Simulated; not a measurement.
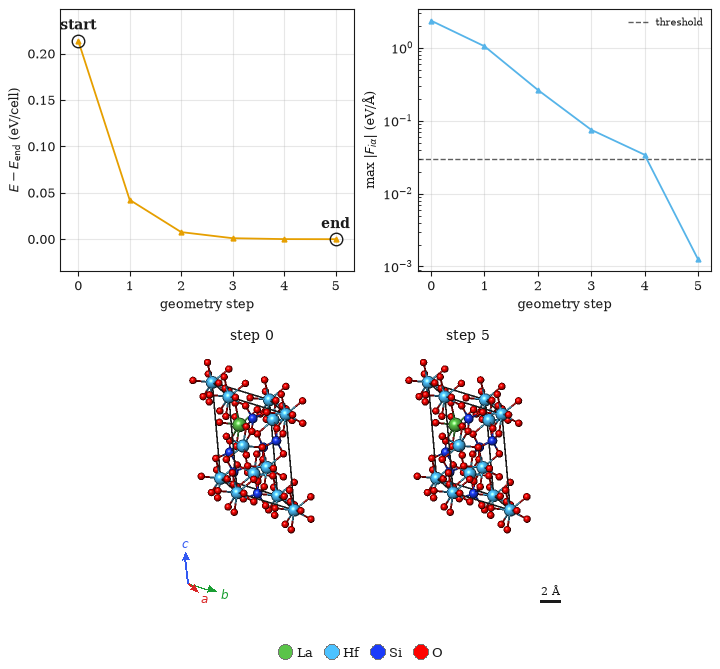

First and last geometry of a relaxation of a defect cell of composition LaHf$_{5}$Si$_{6}$O$_{24}$ (cell charge −1), with the history of the run. The picture is a ball-and-stick view of the cell of the calculation, seen slightly off an axis.

These are results of DFT PBEsol, scalar-relativistic, plane waves, PAW, not measurements. Settings: plane-wave cutoff 420 eV; k-point mesh 2 × 2 × 2; occupations gaussian; smearing width 0.02 eV; no spin polarisation; atoms relaxed in a fixed cell; force threshold 0.03 eV/Å; at most 40 steps.

### Read the history and describe the run.

It converged. After 5 geometry steps the energy has fallen by 0.214 eV per cell of the calculation. The largest force component goes from 2.4 to 0.0013 eV/Å. The largest moves, 0.048 Å, are those of Hf atoms. Largest moves by element: Hf 0.048 Å, O 0.034 Å, Si 0.022 Å. La stays in place. The lattice vectors keep their values. Among the contacts that change: Hf–O 2.232 → 2.279 Å, La–O 2.436 → 2.468 Å, O–Si 1.612 → 1.591 Å, La–O 2.209 → 2.195 Å. Bond angles that change, for instance: Hf–O–Si 156.8° → 160.4°, O–Si–O 87.2° → 90.6°, O–Si–O 104.6° → 107.6°. The run took 23 s on 8 threads of Arm Neoverse V1 (shared host), peak memory 1.6 GiB.

Limits of the set-up: the periodic images lie only 6.6 Å apart, so the values are limited by the cell's size; the cell is charged, on a uniform background, and energies carry no finite-size correction.
